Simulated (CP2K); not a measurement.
## A series of single points on Sb

System: Sb (1 atom in the cell).
Method: Kohn-Sham DFT of a periodic cell, PBEsol, GTH-PBE with UZH-TZVP basis, no spin polarisation (CP2K 2026.2).

The 6 runs differ only in the geometry, by an even scaling of the cell at fixed fractional positions. The structure derives from a Materials Project entry.

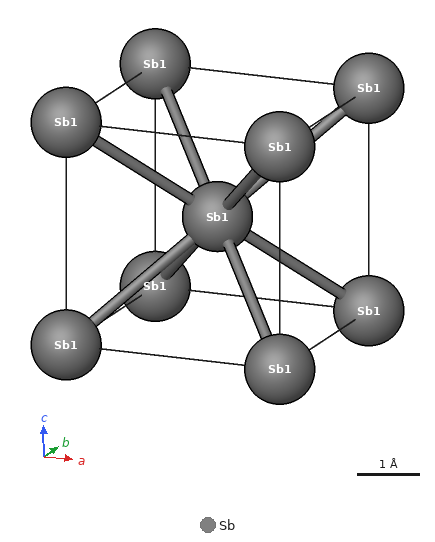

Figure 1. The structure of run 4 (ball-and-stick view of the cell 2 times as large as that of the calculation, set on its symmetry axes, seen slightly off an axis; atoms are numbered from 1 in the order of the input). An atom can appear more than once, as a periodic image.

**Input of run 4**
```
&GLOBAL
  PROJECT sb_eos
  RUN_TYPE ENERGY_FORCE
  PRINT_LEVEL LOW
&END GLOBAL
&FORCE_EVAL
  METHOD QS
  STRESS_TENSOR ANALYTICAL
  &DFT
    BASIS_SET_FILE_NAME BASIS_MOLOPT_UZH
    POTENTIAL_FILE_NAME POTENTIAL_UZH
    WFN_RESTART_FILE_NAME previous-RESTART.kp
    &MGRID
      CUTOFF 450
      REL_CUTOFF 60
      NGRIDS 5
    &END MGRID
    &QS
      METHOD GPW
      EPS_DEFAULT 1.0E-9
    &END QS
    &KPOINTS
      SCHEME MONKHORST-PACK 10 10 10
      GAMMA_CENTERED T
      SYMMETRY T
      SYMMETRY_BACKEND SPGLIB
    &END KPOINTS
    &SCF
      SCF_GUESS RESTART
      EPS_SCF 1.0E-6
      MAX_SCF 100
      ADDED_MOS 8
      CHOLESKY OFF
      EPS_EIGVAL 1.0E-7
      &DIAGONALIZATION ON
        ALGORITHM STANDARD
      &END DIAGONALIZATION
      &MIXING ON
        METHOD BROYDEN_MIXING
        ALPHA 0.4
        BETA 1.5
        NBUFFER 8
      &END MIXING
      &SMEAR ON
        METHOD FERMI_DIRAC
        ELECTRONIC_TEMPERATURE [K] 1160.452
      &END SMEAR
    &END SCF
    &XC
      &XC_FUNCTIONAL
        &GGA_X_PBE_SOL
        &END GGA_X_PBE_SOL
        &GGA_C_PBE_SOL
        &END GGA_C_PBE_SOL
      &END XC_FUNCTIONAL
    &END XC
    &PRINT
      &KPOINTS ON
      &END KPOINTS
      &MULLIKEN ON
      &END MULLIKEN
      &MO ON
        ENERGIES T
        OCCUPATION_NUMBERS T
        &EACH
          QS_SCF 0
        &END EACH
        ADD_LAST NUMERIC
      &END MO
    &END PRINT
  &END DFT
  &SUBSYS
    &CELL
      ABC 3.2627234004 3.2627234003 3.2627234003
      ALPHA_BETA_GAMMA 109.4712206339 109.4712206348 109.4712206350
      PERIODIC XYZ
    &END CELL
    &COORD
      SCALED
      Sb  0.0000000000 0.0000000000 0.0000000000
    &END COORD
    &KIND Sb
      BASIS_SET TZVP-MOLOPT-PBE-GTH-q5
      POTENTIAL GTH-PBE-q5
    &END KIND
    &PRINT
      &ATOMIC_COORDINATES ON
      &END ATOMIC_COORDINATES
      &CELL ON
      &END CELL
      &SYMMETRY ON
      &END SYMMETRY
    &END PRINT
  &END SUBSYS
  &PRINT
    &FORCES ON
    &END FORCES
    &STRESS_TENSOR ON
    &END STRESS_TENSOR
  &END PRINT
&END FORCE_EVAL
```

Command:
```bash
OMP_NUM_THREADS=1 cp2k.psmp -i sb_eos.inp -o sb_eos.out
```

Lattice vectors (Å) and fractional positions of run 4:
```
   3.262723    0.000000    0.000000
  -1.087574    3.076125    0.000000
  -1.087574   -1.538063    2.664003
Sb  0.000000  0.000000  0.000000
```

Run 2 has the same physical settings and fractional positions; its lattice vectors (Å) are:
```
   3.197451    0.000000    0.000000
  -1.065817    3.014586    0.000000
  -1.065817   -1.507293    2.610708
```

**Results, with one run withheld**

| run | volume per atom (Å³) | free energy per atom, from the lowest run given (meV) | pressure (GPa) |
| --- | --- | --- | --- |
| 1 | 24.640 | 72.12 | 8.92 |
| 2 | 25.165 | ? | ? |
| 3 | 25.689 | 26.70 | 5.08 |
| 4 | 26.737 | 4.11 | 1.93 |
| 5 | 27.262 | 0.00 | 0.59 |
| 6 | 27.786 | 0.10 | −0.63 |

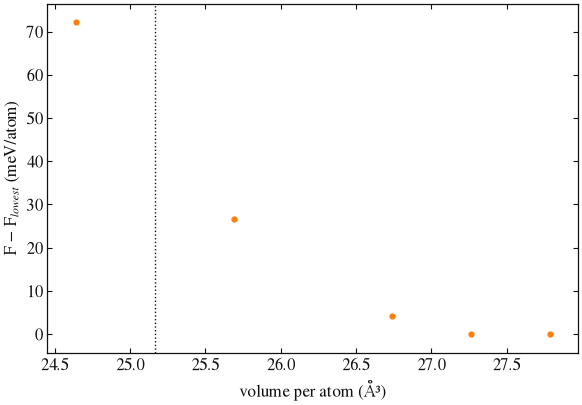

Figure 2. Free energy per atom of the runs given; the dotted line marks run 2.

Fit the runs given and predict run 2.

A cubic polynomial in V^(−2/3) (the Birch–Murnaghan form), fitted to the 5 runs given, misses them by under 0.01 meV per atom. With x = V^(−2/3) − 0.11284 Å⁻², it reads F = 9.4914 + 6415.8 x + 1.0391e+06 x² + 1.2374e+06 x³ (meV per atom). At run 2 it gives 46.24 meV per atom, and the run itself gives 46.28. The slope of the fit gives a pressure −dF/dV of 6.90 GPa there, and the run prints 6.90 GPa. The fit has its minimum at 27.509 Å³ per atom, where V d²F/dV² gives 64.1 GPa: the bulk modulus at this level, since symmetry fixes the shape and the positions.

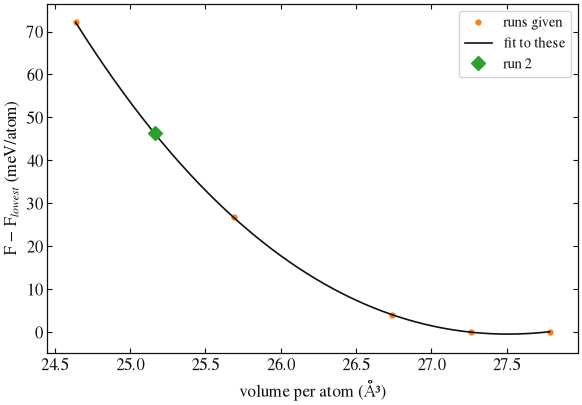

Figure 3. The fit and the withheld run.

**Some lines of the output (run 2)**
```
[...]
 CELL| Volume [angstrom^3]:                                            25.164595
 CELL_REF| Volume [angstrom^3]:                                        25.164595
                        Smear method:                                FERMI_DIRAC
  Step     Update method      Time    Convergence         Total energy    Change
  Fermi energy:                                                 0.26467603282796
  Total energy:                                                -5.51295066352283
  Total energy (extrapolated to T->0):                         -5.51243378189813
 MO| E(Fermi):            0.264676 a.u.          7.202201 eV
```

Time and hardware: 6 timed runs behind this (PBEsol single point) needed 6.8 to 7.2 s of wall time each (median 7.1 s), on one thread of AMD EPYC 9R45 (Zen 5). The hosts were shared with other jobs, which can slow a run.
